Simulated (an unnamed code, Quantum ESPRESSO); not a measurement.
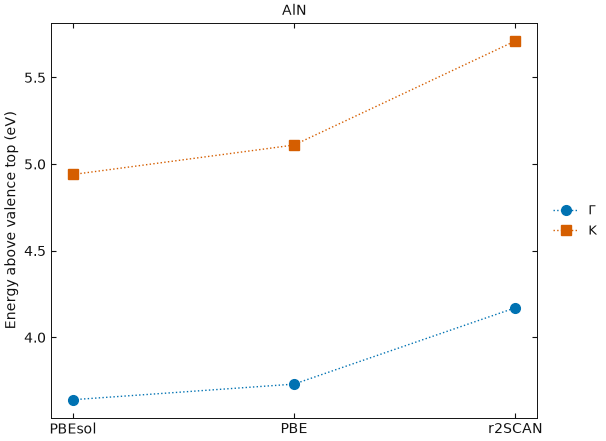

Lowest conduction level at each named k point, counted from the valence-band top at Γ, by several methods on one cell of AlN, space group P6_3/mmc (No. 194), 4 atoms in the cell; a = 3.245 Å, c = 4.102 Å (hexagonal axes). All runs are without spin-orbit coupling and carry no moments. The cell is at 15 GPa in PBE.

How do the methods rank at Γ?

Answer. From low to high: PBEsol 3.64, PBE 3.73, r2SCAN 4.17 eV.

Do the methods agree on which of these conduction levels is lowest?

Answer. Yes: all put it at Γ.

```
method           program  Γ (eV)  K (eV)
PBEsol      unnamed LAPW    3.64    4.94
   PBE      unnamed LAPW    3.73    5.11
r2SCAN  Quantum ESPRESSO    4.17    5.71
```

Settings. PBEsol: all-electron LAPW, 9×9×7 k mesh, Fermi-Dirac smearing of 0.05 eV (unnamed code). PBE: all-electron LAPW, 9×9×7 k mesh, Fermi-Dirac smearing of 0.05 eV (unnamed code). r2SCAN: SG15 PBE 1.2, 6×6×5 k mesh, 1197 eV cutoff, Fermi-Dirac smearing of 0.05 eV (Quantum ESPRESSO 7.5).

These are three of the 4 methods that were run on this cell. The runs come from different programs and meshes, which adds differences of its own. LDA, GGA and most meta-GGA functionals understate gaps. The usual form of AlN is wurtzite. r2SCAN: the potentials were made for another functional.

The unnamed code was a development build.
